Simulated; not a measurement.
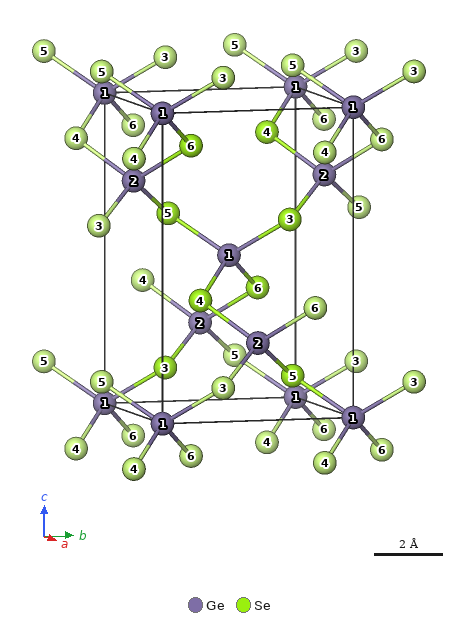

The starting structure (ball-and-stick view of the cell 2 times as large as that of the calculation, set on its symmetry axes, seen slightly off an axis; neighbours outside the cell are drawn fainter; atoms are numbered from 1 in the order of the input). An atom can appear more than once, as a periodic image.

GeSe2: geometry relaxation (part 1 of 2)

GeSe2 (I-42d, 6 atoms in the cell), computed with DFT PBEsol, scalar-relativistic, plane waves, PAW, no spin polarisation.

The structure was made by swapping elements on the sites of another compound; it need not be a known phase. It belongs to a series of runs on one base structure; here: S -> Se, Si -> Ge on all its sites, cell and atoms relaxed. Figures and captions count atoms from 1; the log counts them from 0 in places.

Log
```
Engine: dft, x86_64-unknown-linux-gnu
Pseudopotentials: kind: paw
Pseudopotential: Ge, paw, valence charge 14, recommended cutoff 420 eV (normal), Ge.paw
Pseudopotential: Se, paw, valence charge 16, recommended cutoff 420 eV (normal), Se.paw
Functional definition: PBEsol
  exchange = pbesol_x
  correlation = pbesol_c
Crystal: 6 atoms, lattice volume = 163.129 Å³
Basis set: ecut = 420 eV, 3219 PW (Γ), exchange–correlation on 90×90×90 points (8 copies of the dense FFT grid, shifted against one another)
Bands: 56, of which v1, the nominal top of the filled ones, is band 46 counted from 1 (45 counted from 0)
Symmetry: 8 space group operations
Space group: I-42d (ITA 122), of the structure as read, at distance tolerance 5.5e-5 Å
k-points: 30 of 216 (time reversal used)
Non-local potential: Ge, projectors of the file, l = 0: 2, l = 1: 2, l = 2: 3, l = 3: 1
Non-local potential: Se, projectors of the file, l = 0: 2, l = 1: 2, l = 2: 3, l = 3: 1
PAW form: soft (Blöchl's): semilocal exchange-correlation on the pseudo side does not see the compensation charge
PAW frozen core: Ge, regenerated for the run's functional, and the local potential with it (the file was generated under x = pbe(κ = 0.804, μ = 0.2195149727645171), c = pbe(β = 0.06672455060314922))
PAW frozen core: Se, regenerated for the run's functional, and the local potential with it (the file was generated under x = pbe(κ = 0.804, μ = 0.2195149727645171), c = pbe(β = 0.06672455060314922))
PAW one-centre angular grid: Ge, 590 points (default); XC on 64 Gauss nodes
PAW one-centre angular grid: Se, 590 points (default); XC on 64 Gauss nodes
Initial density: superposition of atomic densities (neutral atoms: chi_scale 0, normalization atom), corrected by the library's trained network
Initial wavefunctions: pseudopotential atomic-orbital guess
Functional: x = pbesol(κ = 0.804, μ = 0.12345679012345678), c = pbesol(β = 0.046)
SCF iter   1: F=—  HF=-30204.932152 eV  |F-HF|=—  |Δ(HF+E_count)|=         —  Δρ=2.54e-3  dr2=1.46e-2  ethr=1.77e-3  ⟨swp⟩=6.5  Hψ=6323  notcnv=0
preconditioner: auto → Resta (q_TF=auto, 2.480 Å⁻¹)  ε∞=3.4  [insulator: Δε(μ)=1.988 eV  Ē_g=10.570 eV  σ=0.100 eV  W_gap=1.00  n_scr=50 (ndim 8)  ℏωp=16.4 eV  f_vac=0.155  D(μ)=0.00/eV (n_scr^D=0)  ε∞_Penn≈3.4]
SCF iter   2: F=—  HF=-30204.926941 eV  |F-HF|=—  |Δ(HF+E_count)|=   5.21e-3  Δρ=1.36e-3  dr2=2.70e-3  ethr=1.58e-5  ⟨swp⟩=3.0  Hψ=3332  notcnv=0
SCF iter   3: F=—  HF=-30204.927064 eV  |F-HF|=—  |Δ(HF+E_count)|=   1.23e-4  Δρ=4.46e-4  dr2=3.60e-4  ethr=2.93e-6  ⟨swp⟩=2.0  Hψ=2360  notcnv=0
SCF iter   4: F=—  HF=-30204.927103 eV  |F-HF|=—  |Δ(HF+E_count)|=   3.86e-5  Δρ=2.08e-4  dr2=8.83e-5  ethr=3.91e-7  ⟨swp⟩=2.0  Hψ=2360  notcnv=0
SCF iter   5: F=—  HF=-30204.927199 eV  |F-HF|=—  |Δ(HF+E_count)|=   9.65e-5  Δρ=5.55e-5  dr2=6.57e-6  ethr=9.60e-8  ⟨swp⟩=2.0  Hψ=2060  notcnv=0
SCF iter   6: F=—  HF=-30204.927208 eV  |F-HF|=—  |Δ(HF+E_count)|=   9.29e-6  Δρ=1.69e-5  dr2=4.33e-7  ethr=7.14e-9  ⟨swp⟩=2.0  Hψ=2060  notcnv=0
SCF iter   7: F=-30204.927209 eV  HF=-30204.927209 eV  |F-HF|=5.73e-9  |Δ(HF+E_count)|=   8.86e-7  Δρ=4.18e-6  dr2=2.64e-8  ethr=1.09e-10  ⟨swp⟩=9.0  Hψ=7515  notcnv=0
SCF 1 converged in 7 iterations: F = -30204.927209 eV  dr2 = 2.64e-8
  greatest PAW one-centre occupation: 1.000 electrons in one spin orbital (limit 2), on the Se atom at site 3 (counted from 0), in its partial waves of l = 2
relax step   1: F+E_penalty+E_count = -30204.92720935 eV  Δ(F+E_penalty+E_count) = +0.000e0 eV  max|allowed force component| = 1.033e0 eV/Å  Δτ_max = 0.0000 Å  P = +4.401 GPa  Ω = 163.129 Å³  (7 SCF iters, dr2 threshold 1.00e-7 eV, accepted)
Crystal: 6 atoms, lattice volume = 161.993 Å³
Basis set: ecut = 420 eV, 3151 PW (Γ), exchange–correlation on 90×90×90 points (8 copies of the dense FFT grid, shifted against one another)
Initial density: handed on by an earlier stage of this run
Initial wavefunctions: those handed on with the density
iter 1 solved again at ethr=2.95e-5 eV; its pass at ethr=3.10e-3 eV (dr2=2.72e-2 eV) is discarded
SCF iter   1: F=—  HF=-30205.154125 eV  |F-HF|=—  |Δ(HF+E_count)|=         —  Δρ=5.69e-3  dr2=2.88e-2  ethr=2.95e-5  ⟨swp⟩=1.5  Hψ=6736  notcnv=0
preconditioner: auto → Resta (q_TF=auto, 2.483 Å⁻¹)  ε∞=3.6  [insulator: Δε(μ)=1.453 eV  Ē_g=10.274 eV  σ=0.100 eV  W_gap=1.00  n_scr=50 (ndim 8)  ℏωp=16.5 eV  f_vac=0.115  D(μ)=0.00/eV (n_scr^D=0)  ε∞_Penn≈3.6]
SCF iter   2: F=—  HF=-30205.149308 eV  |F-HF|=—  |Δ(HF+E_count)|=   4.82e-3  Δρ=2.97e-3  dr2=7.82e-3  ethr=2.95e-5  ⟨swp⟩=2.3  Hψ=2327  notcnv=0
SCF iter   3: F=—  HF=-30205.148840 eV  |F-HF|=—  |Δ(HF+E_count)|=   4.68e-4  Δρ=4.88e-4  dr2=3.69e-4  ethr=8.50e-6  ⟨swp⟩=3.0  Hψ=3118  notcnv=0
SCF iter   4: F=—  HF=-30205.148853 eV  |F-HF|=—  |Δ(HF+E_count)|=   1.34e-5  Δρ=1.73e-4  dr2=4.65e-5  ethr=4.01e-7  ⟨swp⟩=2.0  Hψ=3060  notcnv=0
SCF iter   5: F=—  HF=-30205.148862 eV  |F-HF|=—  |Δ(HF+E_count)|=   8.42e-6  Δρ=5.57e-5  dr2=6.93e-6  ethr=5.05e-8  ⟨swp⟩=2.0  Hψ=3060  notcnv=0
SCF iter   6: F=—  HF=-30205.148866 eV  |F-HF|=—  |Δ(HF+E_count)|=   4.16e-6  Δρ=2.45e-5  dr2=1.19e-6  ethr=7.54e-9  ⟨swp⟩=2.0  Hψ=2456  notcnv=0
SCF iter   7: F=-30205.148866 eV  HF=-30205.148866 eV  |F-HF|=1.23e-7  |Δ(HF+E_count)|=   3.92e-7  Δρ=8.38e-6  dr2=1.06e-7  ethr=6.52e-10  ⟨swp⟩=5.8  Hψ=6925  notcnv=0
SCF 2 converged in 7 iterations: F = -30205.148866 eV  dr2 = 1.06e-7
  greatest PAW one-centre occupation: 1.000 electrons in one spin orbital (limit 2), on the Se atom at site 5 (counted from 0), in its partial waves of l = 2
relax step   2: F+E_penalty+E_count = -30205.14886624 eV  Δ(F+E_penalty+E_count) = -2.217e-1 eV  max|allowed force component| = 8.374e-2 eV/Å  Δτ_max = 0.1086 Å  P = +0.468 GPa  Ω = 161.993 Å³  energy of the carried Pulay correction = +1.411e-4 eV  (7 SCF iters, dr2 threshold 6.00e-7 eV, accepted)
Crystal: 6 atoms, lattice volume = 162.891 Å³
Basis set: ecut = 420 eV, 3207 PW (Γ), exchange–correlation on 90×90×90 points (8 copies of the dense FFT grid, shifted against one another)
iter 1 solved again at ethr=3.66e-7 eV; its pass at ethr=3.10e-3 eV (dr2=3.37e-4 eV) is discarded
SCF iter   1: F=—  HF=-30205.152623 eV  |F-HF|=—  |Δ(HF+E_count)|=         —  Δρ=4.87e-4  dr2=3.37e-4  ethr=3.66e-7  ⟨swp⟩=3.1  Hψ=7545  notcnv=0
preconditioner: auto → Resta (q_TF=auto, 2.481 Å⁻¹)  ε∞=3.6  [insulator: Δε(μ)=1.418 eV  Ē_g=10.243 eV  σ=0.100 eV  W_gap=1.00  n_scr=50 (ndim 8)  ℏωp=16.5 eV  f_vac=0.115  D(μ)=0.00/eV (n_scr^D=0)  ε∞_Penn≈3.6]
SCF iter   2: F=—  HF=-30205.152577 eV  |F-HF|=—  |Δ(HF+E_count)|=   4.61e-5  Δρ=2.62e-4  dr2=8.68e-5  ethr=3.66e-7  ⟨swp⟩=1.0  Hψ=1682  notcnv=0
SCF iter   3: F=—  HF=-30205.152573 eV  |F-HF|=—  |Δ(HF+E_count)|=   3.42e-6  Δρ=6.67e-5  dr2=6.94e-6  ethr=9.44e-8  ⟨swp⟩=2.0  Hψ=2460  notcnv=0
SCF iter   4: F=—  HF=-30205.152570 eV  |F-HF|=—  |Δ(HF+E_count)|=   3.48e-6  Δρ=2.07e-5  dr2=7.56e-7  ethr=7.54e-9  ⟨swp⟩=2.0  Hψ=2447  notcnv=0
SCF iter   5: F=-30205.152571 eV  HF=-30205.152570 eV  |F-HF|=5.62e-8  |Δ(HF+E_count)|=   4.94e-7  Δρ=5.74e-6  dr2=5.06e-8  ethr=6.52e-10  ⟨swp⟩=5.4  Hψ=6142  notcnv=0
SCF 3 converged in 5 iterations: F = -30205.152571 eV  dr2 = 5.06e-8
  greatest PAW one-centre occupation: 1.000 electrons in one spin orbital (limit 2), on the Se atom at site 2 (counted from 0), in its partial waves of l = 2
relax step   3: F+E_penalty+E_count = -30205.15257055 eV  Δ(F+E_penalty+E_count) = -3.704e-3 eV  max|allowed force component| = 1.065e-2 eV/Å  Δτ_max = 0.0064 Å  P = +0.024 GPa  Ω = 162.891 Å³  energy of the carried Pulay correction = +2.948e-5 eV  (5 SCF iters, dr2 threshold 6.00e-7 eV, accepted)
Initial wavefunctions: pseudopotential atomic-orbital guess (no wavefunctions were taken with the density)
iter 1 solved again at ethr=1.33e-7 eV; its pass at ethr=3.10e-3 eV (dr2=1.22e-4 eV) is discarded
SCF iter   1: F=—  HF=-30205.151756 eV  |F-HF|=—  |Δ(HF+E_count)|=         —  Δρ=2.03e-4  dr2=1.49e-6  ethr=1.33e-7  ⟨swp⟩=2.3  Hψ=9708  notcnv=0
SCF iter   2: F=—  HF=-30205.152354 eV  |F-HF|=—  |Δ(HF+E_count)|=   5.98e-4  Δρ=1.03e-4  dr2=3.82e-7  ethr=1.62e-9  ⟨swp⟩=2.0  Hψ=2170  notcnv=0
SCF iter   3: F=—  HF=-30205.152540 eV  |F-HF|=—  |Δ(HF+E_count)|=   1.86e-4  Δρ=4.90e-6  dr2=7.03e-9  ethr=4.15e-10  ⟨swp⟩=2.0  Hψ=2160  notcnv=0
SCF iter   4: F=-30205.152540 eV  HF=-30205.152540 eV  |F-HF|=2.02e-9  |Δ(HF+E_count)|=   3.59e-7  Δρ=8.33e-7  dr2=1.73e-9  ethr=6.52e-12  ⟨swp⟩=5.4  Hψ=6741  notcnv=0
SCF 4 converged in 4 iterations: F = -30205.152540 eV  dr2 = 1.73e-9
  greatest PAW one-centre occupation: 1.000 electrons in one spin orbital (limit 2), on the Se atom at site 4 (counted from 0), in its partial waves of l = 2
relax step   4: F+E_penalty+E_count = -30205.15253991 eV  Δ(F+E_penalty+E_count) = +3.064e-5 eV  max|allowed force component| = 1.067e-2 eV/Å  Δτ_max = 0.0000 Å  P = +0.023 GPa  Ω = 162.891 Å³  stress off target by 1.95e-1 GPa  SCF on the basis re-selected at this cell (its energy is not comparable with the rows above)  (4 SCF iters)
```

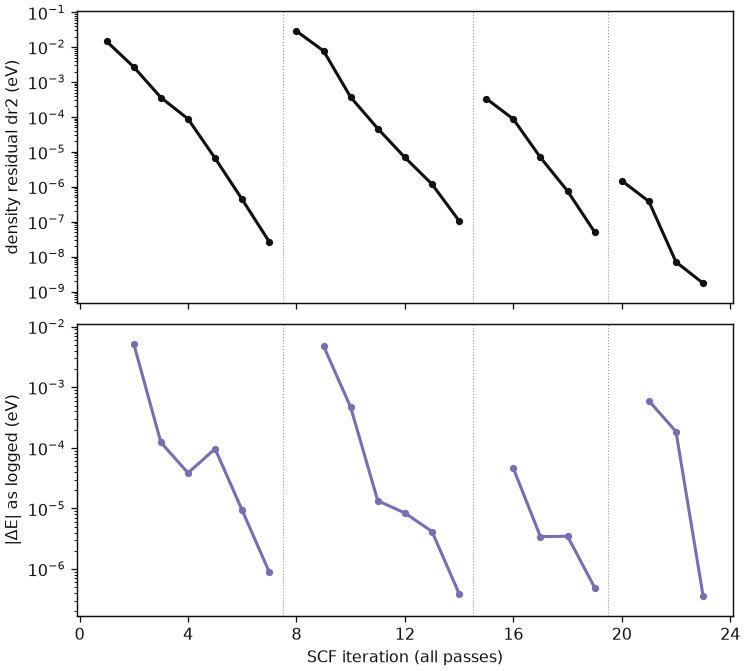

Convergence of the self-consistent field: density residual dr2 and size of the energy change against the SCF iteration. The dotted lines part the SCF passes of the relaxation: geometry steps, rejected trials and re-solves on a re-selected basis. The passes take 7, 7, 5 and 4 iterations.

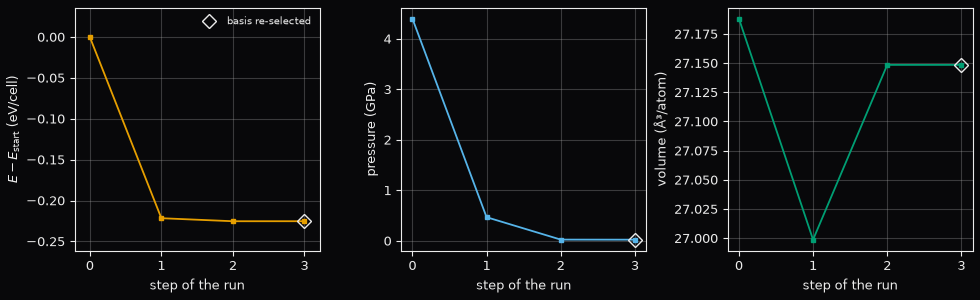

Progress of the relaxation, step by step (the first geometry is step 0 here and step 1 in the log).

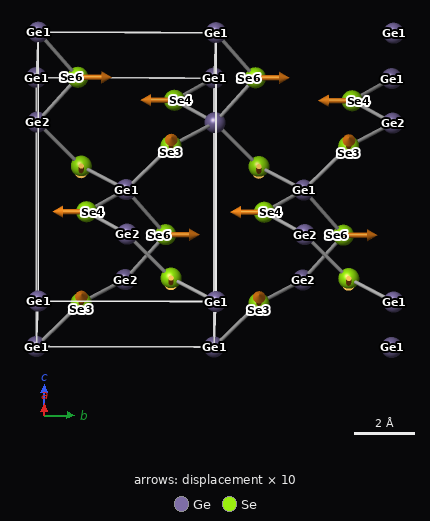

The starting structure with the displacements (without the part carried along by the change of the cell) as orange arrows, magnified 10 times (ball-and-stick view of the cell 2 times as large as that of the calculation, set on its symmetry axes, repeated 1 × 2 × 1, seen at an oblique angle). The energy falls by 0.225 eV per cell of the calculation in 2 geometry steps. Largest force component: 1 eV/Å at the start, 0.011 eV/Å at the end. Pressure: 4.40 GPa at the start and 0.02 GPa at the end. The largest moves relative to the cell, 0.11 Å, are those of Se3, Se4, Se5 and Se6. Ge stays in place. Cell: a = b 5.929 → 5.909 Å (−0.3 %), c 9.280 → 9.329 Å (+0.5 %). Volume −0.1 %. Among the contacts that change: Ge1–Se3 2.308 → 2.373 Å. Among the angles that change: Ge1–Se5–Ge2 109.3° → 104.9°. The space group stays I-42d (No. 122). A last SCF at the same geometry on a re-selected plane-wave basis shifts the energy by +0.0 meV per cell of the calculation. (Atoms are counted from 1 in the order of the input.)

The PBEsol cell relaxation behind this (6 atoms in its input) took 63 s on one thread of Intel Xeon Platinum 8488C (Sapphire Rapids), with a peak memory of 0.59 GiB. Command: `dft run input.yaml --threads 1 --pin off --max-ram 2560MiB --backend cpu --events-out ev --progress --plain --runs-dir out`. The host was shared with other jobs. The program was a development build.
